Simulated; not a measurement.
A periodic structure is given below.

```xyz
9
Lattice="3.2180 0.0000 0.0000 -1.6090 2.7869 0.0000 0.0000 0.0000 22.6362" Properties=species:S:1:pos:R:3 pbc="T T T"
W     1.6090    0.9290    7.5301
S     0.0000    1.8579    5.9441
S     1.6090    0.9290    1.5706
W     0.0000    1.8579   15.0754
S     0.0000    0.0000   13.4895
S     0.0000    1.8579    9.1160
W     0.0000    0.0000   22.6208
S     1.6090    0.9290   21.0349
S     0.0000    0.0000   16.6614
```

What would you see if this were drawn?

Answer. The material is WS₂. The lattice is rhombohedral (trigonal R) and the space group R3m (No. 160). In the cell are 3 W, 6 S, which makes 3 formula units. Each W atom is coordinated by six S in a trigonal prismatic arrangement at 2.44 Å. About every S there are three W in a trigonal pyramidal arrangement at 2.44 Å. Some metal-metal contacts may not be counted. The contacts within bonding distance build WS2 layers parallel to (001).

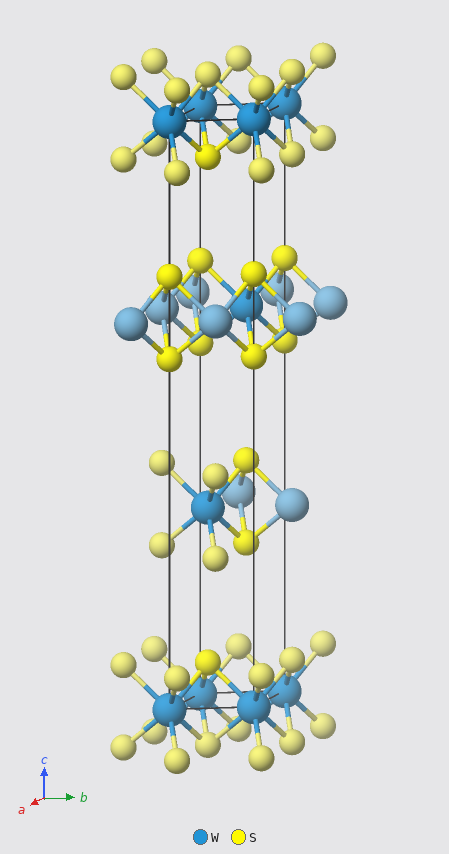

Shown here is a ball-and-stick view of the crystal, taken slightly off an axis. Atoms at the boundary of the conventional unit cell (the box) are drawn once for each face, edge or corner they touch. The bonded neighbours beyond the faces are included, in fainter colours.

Origin of the cell: a structure listed in the Materials Project. Earlier steps of the study may have refined or changed the cell and positions. It was set up as input for a calculation with the program.

Cost: the run behind this (3 atoms in its input) lasted 8.5 min of wall time on one thread of AMD EPYC 9R45 (Zen 5), with a peak memory of 0.86 GiB. Command: `dft run input.yaml --threads 1 --pin off --max-ram 2560MiB --backend cpu --events-out ev --progress --plain --runs-dir out`. The host was shared, and the program was a development build.
